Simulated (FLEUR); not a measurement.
# Energy of HgSe along an even scaling of the cell

System: HgSe (2 atoms in the cell).
Method: Kohn-Sham DFT of a periodic cell, Xalpha, all-electron, no spin polarisation (FLEUR MaX-R8.1 (patched build s14)).

The 5 runs differ only in the geometry, by an even scaling of the cell at fixed fractional positions. The structure derives from an entry of the Crystallography Open Database.

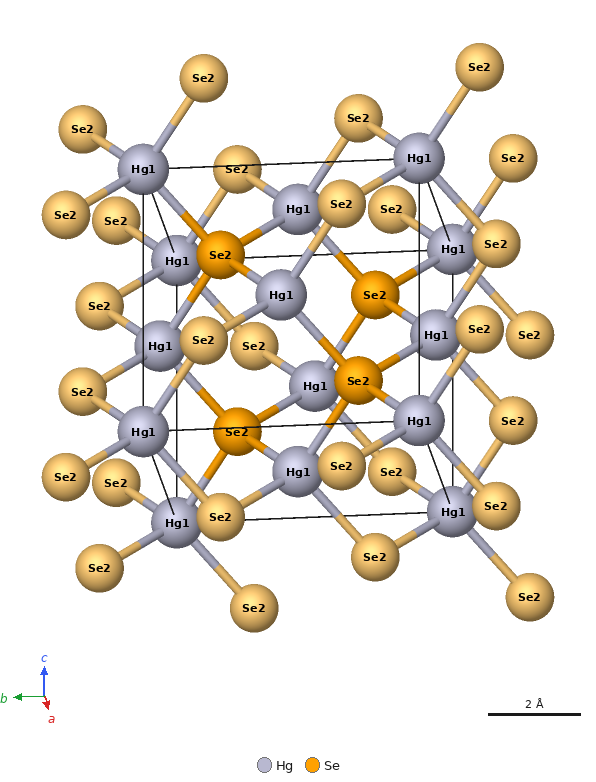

Figure 1. The structure of run 3 (ball-and-stick view of the cell 4 times as large as that of the calculation, set on its symmetry axes, seen at an oblique angle; neighbours outside the cell are drawn fainter; atoms are numbered from 1 in the order of the input).

## Input of run 3
```
<?xml version="1.0" encoding="UTF-8" standalone="no"?>
<fleurInput fleurInputVersion="0.39">
   <comment>
      HgSe                                                                                                
   </comment>
   <calculationSetup>
      <cutoffs Kmax="3.8" Gmax="11.8" GmaxXC="11.8" numbands="0"/>
      <scfLoop itmax="60" minDistance="0.00001" maxIterBroyd="15" imix="Anderson" alpha="0.05" precondParam="0.0" spinf="2.0"/>
      <coreElectrons ctail="T" frcor="F" kcrel="0" coretail_lmax="0"/>
      <xcFunctional name="x-a" relativisticCorrections="F"/>
      <magnetism jspins="1"/>
      <soc l_soc="F" theta="0.0" phi="0.0" spav="F"/>
      <expertModes spex="0" secvar="F"/>
      <geometryOptimization l_f="F" forcealpha="1.0" forcemix="BFGS" epsdisp="0.00001" epsforce="0.00001"/>
      <ldaU l_linMix="F" mixParam="0.05" spinf="1.0"/>
   </calculationSetup>
   <cell>
      <bzIntegration valenceElectrons="36.0" mode="hist" fermiSmearingEnergy="0.00183747">
         <kPointListSelection listName="default-1"/>
         <!-- k-points included here -->
         <xi:include xmlns:xi="http://www.w3.org/2001/XInclude" href="kpts.xml"> </xi:include>
      </bzIntegration>
      <!-- symmetry operations included here -->
      <xi:include xmlns:xi="http://www.w3.org/2001/XInclude" href="sym.xml"> </xi:include>
      <bulkLattice scale="1.0000000000">
         <bravaisMatrix>
            <row-1>    0.0000000000000000     5.7428776926594001     5.7428776926594001</row-1>
            <row-2>    5.7428776926594001     0.0000000000000000     5.7428776926594001</row-2>
            <row-3>    5.7428776926594001     5.7428776926594001     0.0000000000000000</row-3>
         </bravaisMatrix>
      </bulkLattice>
   </cell>
   <atomSpecies>
      <species name="Mercury (Hg)" element="Hg" atomicNumber="80">
         <mtSphere radius="2.23" gridPoints="761" logIncrement="0.017"/>
         <atomicCutoffs lmax="9" lnonsphr="7"/>
         <electronConfig flipSpins="F">
            <coreConfig>(1s1/2) (2s1/2) (2p1/2) (2p3/2) (3s1/2) (3p1/2) (3p3/2) (4s1/2) (3d3/2) (3d5/2) (4p1/2) (4p3/2) (4d3/2) (4d5/2) (4f5/2) (4f7/2)</coreConfig>
            <valenceConfig>(5s1/2) (5p1/2) (5p3/2) (6s1/2) (5d3/2) (5d5/2)</valenceConfig>
         </electronConfig>
         <energyParameters s="6" p="6" d="5" f="5"/>
         <lo type="SCLO" l="0" n="5" eDeriv="0"/>
         <lo type="SCLO" l="1" n="5" eDeriv="0"/>
         <lo type="SCLO" l="1" n="5" eDeriv="1"/>
         <lo type="SCLO" l="2" n="5" eDeriv="2"/>
         <lo type="SCLO" l="3" n="5" eDeriv="2"/>
      </species>
      <species name="Selenium (Se)" element="Se" atomicNumber="34">
         <mtSphere radius="2.23" gridPoints="761" logIncrement="0.016"/>
         <atomicCutoffs lmax="9" lnonsphr="7"/>
         <electronConfig flipSpins="F">
            <coreConfig>(1s1/2) (2s1/2) (2p1/2) (2p3/2) (3s1/2) (3p1/2) (3p3/2)</coreConfig>
            <valenceConfig>(3d3/2) (3d5/2) (4s1/2) (4p1/2) (4p3/2)</valenceConfig>
            <stateOccupation state="(4p1/2)" spinUp="0.666667" spinDown="0.666667"/>
            <stateOccupation state="(4p3/2)" spinUp="1.333333" spinDown="1.333333"/>
         </electronConfig>
         <energyParameters s="4" p="4" d="4" f="4"/>
         <lo type="SCLO" l="2" n="3" eDeriv="0"/>
         <lo type="SCLO" l="0" n="4" eDeriv="2"/>
         <lo type="SCLO" l="1" n="4" eDeriv="2"/>
         <lo type="SCLO" l="3" n="4" eDeriv="2"/>
      </species>
   </atomSpecies>
   <atomGroups>
      <atomGroup species="Mercury (Hg)">
         <relPos label="                   1">.0000000000 .0000000000 .0000000000</relPos>
         <force calculate="T" relaxXYZ="TTT"/>
      </atomGroup>
      <atomGroup species="Selenium (Se)">
         <relPos label="                   2">-1.000/4.000 -1.000/4.000 -1.000/4.000</relPos>
         <force calculate="T" relaxXYZ="TTT"/>
      </atomGroup>
   </atomGroups>
   <output dos="F" band="F" slice="F">
      <checks vchk="F" cdinf="F"/>
      <bandDOS minEnergy="-.5*Htr" maxEnergy="0.5*Htr" sigma="0.015" storeEVData="T"/>
      <vacuumDOS vacdos="F" integ="F" star="F" nstars="0" locx1="0.0" locy1="0.0" locx2="0.0" locy2="0.0" nstm="0" tworkf="0.0"/>
      <unfoldingBand unfoldBand="F" supercellX="1" supercellY="1" supercellZ="1"/>
      <plotting iplot="0" polar="F">
         <plot TwoD="T" vec1="  1.0  0.0  0.0" vec2="  0.0  1.0  0.0" vec3="  0.0  0.0  1.0" zero="  0.0  0.0  0.0" file="plot"/>
      </plotting>
      <chargeDensitySlicing numkpt="0" minEigenval="0.0" maxEigenval="0.0" nnne="0" pallst="F"/>
      <specialOutput eonly="F"/>
      <magneticCircularDichroism mcd="F" energyLo="-10.0" energyUp="0.0"/>
   </output>
  <!-- We include the file relax.xml here to enable relaxations (see documentation) -->
  <xi:include xmlns:xi="http://www.w3.org/2001/XInclude" href="relax.xml"> <xi:fallback/> </xi:include>
</fleurInput>
```

Command:
```bash
inpgen -f crystal.txt -profile fastHighL; fleur
```

Lattice vectors (Å) and fractional positions of run 3:
```
   0.000000    3.039000    3.039000
   3.039000    0.000000    3.039000
   3.039000    3.039000    0.000000
Hg  0.000000  0.000000  0.000000
Se  0.750000  0.750000  0.750000
```

Run 4 has the same physical settings and fractional positions; its lattice vectors (Å) are:
```
   0.000000    3.078991    3.078991
   3.078991    0.000000    3.078991
   3.078991    3.078991    0.000000
```

## Results, with one run withheld

| run | volume per atom (Å³) | free energy per atom, from the lowest run given (meV) |
| --- | --- | --- |
| 1 | 26.383 | 62.45 |
| 2 | 26.944 | 40.18 |
| 3 | 28.067 | 11.63 |
| 4 | 29.189 | ? |
| 5 | 29.751 | 0.00 |

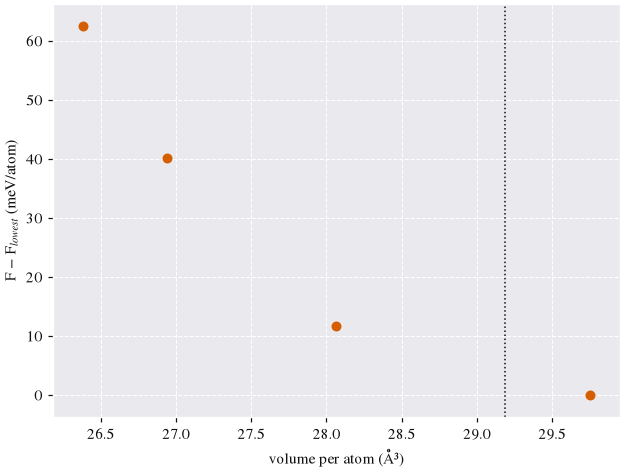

Figure 2. Free energy per atom of the runs given; the dotted line marks run 4.

Fit the runs given and predict run 4.

A quadratic polynomial in V^(−2/3) (the Birch–Murnaghan form), fitted to the 4 runs given, misses them by at most 0.15 meV per atom. With x = V^(−2/3) − 0.10913 Å⁻², it reads F = 18.008 + 8402.1 x + 9.6193e+05 x² (meV per atom). At run 4 it gives 0.16 meV per atom, and the run itself gives 0.80. The fit has its minimum at 29.491 Å³ per atom, where V d²F/dV² gives 51 GPa: the bulk modulus at this level, since symmetry fixes the shape and the positions.

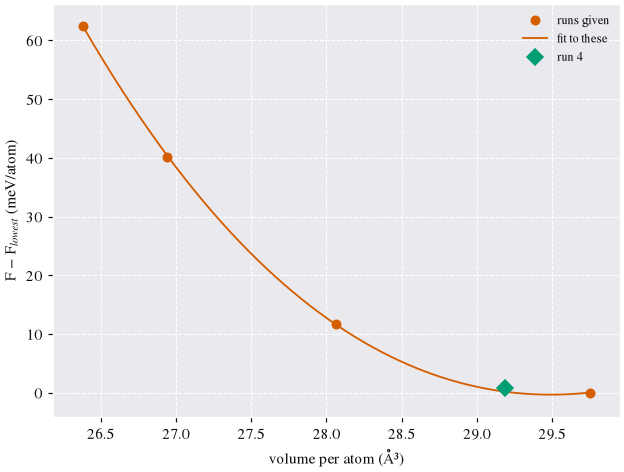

Figure 3. The fit and the withheld run.

## Output (run 4)
```
Welcome to FLEUR        (www.flapw.de)
      MaX-Release 8.1          (www.max-centre.eu)

 ========== k-point set info ==========
 Selected k-point list: default-1
 k-point list type: mesh
 8 x 8 x 8
 Number of k points: 29

 ------------Calculation Setup---------------------------
 Number of OMP-threads    :            1
 Number of basis functions:          450
 Approximate size of matrices (H+S) per k-point:         0.006 GB
 --------------------------------------------------------

 Iteration:     1   Distance:       8.64064652 me/bohr^3

 Iteration:     2   Distance:       7.94418466 me/bohr^3

 Iteration:     3   Distance:       4.43933891 me/bohr^3

 Iteration:     4   Distance:       1.18288906 me/bohr^3

 Iteration:     5   Distance:       0.88759583 me/bohr^3

 Iteration:     6   Distance:       0.12458056 me/bohr^3

 Iteration:     7   Distance:       0.06401819 me/bohr^3

 Iteration:     8   Distance:       0.04356327 me/bohr^3

 Iteration:     9   Distance:       0.00464773 me/bohr^3

 Iteration:    10   Distance:       0.00369184 me/bohr^3

 Iteration:    11   Distance:       0.00093543 me/bohr^3

 Iteration:    12   Distance:       0.00013203 me/bohr^3

 Iteration:    13   Distance:       0.00012760 me/bohr^3

 Iteration:    14   Distance:       0.00001214 me/bohr^3

 Iteration:    15   Distance:       0.00000080 me/bohr^3

 ********************************************************************
 Run finished successfully
 Stop message:
   all done
 ********************************************************************
```

Notes: Spin–orbit coupling is left out, which matters for Hg.

Cost: 5 timed runs behind this (Xalpha equation of state; inputs of 2 atoms) took 16 to 22 s of wall time each (median 20 s), on one thread of AMD EPYC 9B45 (Zen 5). The hosts were shared with other jobs.
